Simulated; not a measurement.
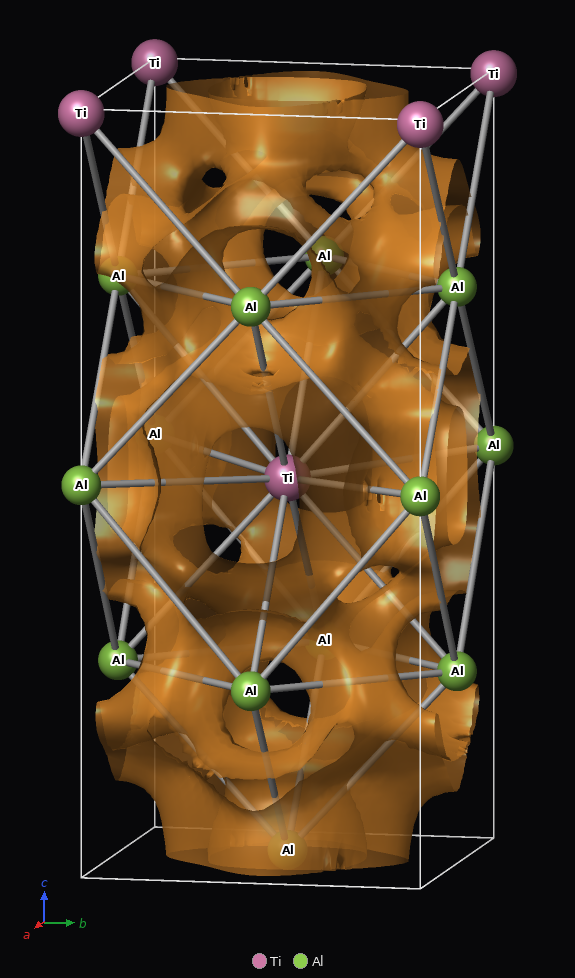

The picture shows: TiAl3. Isosurface of the electron localisation function at 0.6 (orange), seen slightly off an axis. Core shells and regions of very low density are left out. Sticks mark near contacts.

Space group I4mm; a cell that goes back to a database of computed crystals (as listed there, or changed since), not necessarily the ambient phase; not relaxed (largest force 0.4 eV/Å); computed without spin polarisation.

Level of theory: DFT PBEsol, scalar-relativistic, plane waves, PAW.

Core electrons are frozen (PAW), and the valence fields are smoothed inside the atomic spheres.

Question: Where are the electrons localised?

Answer: The surface consists of one network that runs through the whole crystal, counted in one cell of 8 atoms. Any copies at cell faces, edges or corners count once.

Values along some short contacts:
Al–Al (2.70 Å): the ELF peaks at about 0.70 between the atoms. Ti–Al (2.70 Å): the ELF is about 0.35 at the midpoint.

Question: Metal or insulator at this level of theory?

Answer: It is gapless in this calculation (a metal or semimetal).

Time and hardware: the PBEsol single point behind this (4 atoms in its input) took 54 s on 2 threads of Intel Xeon at 2.5 GHz (Skylake/Cascade Lake), with a peak memory of 0.77 GiB. The host was shared with other jobs. The program was a development build.
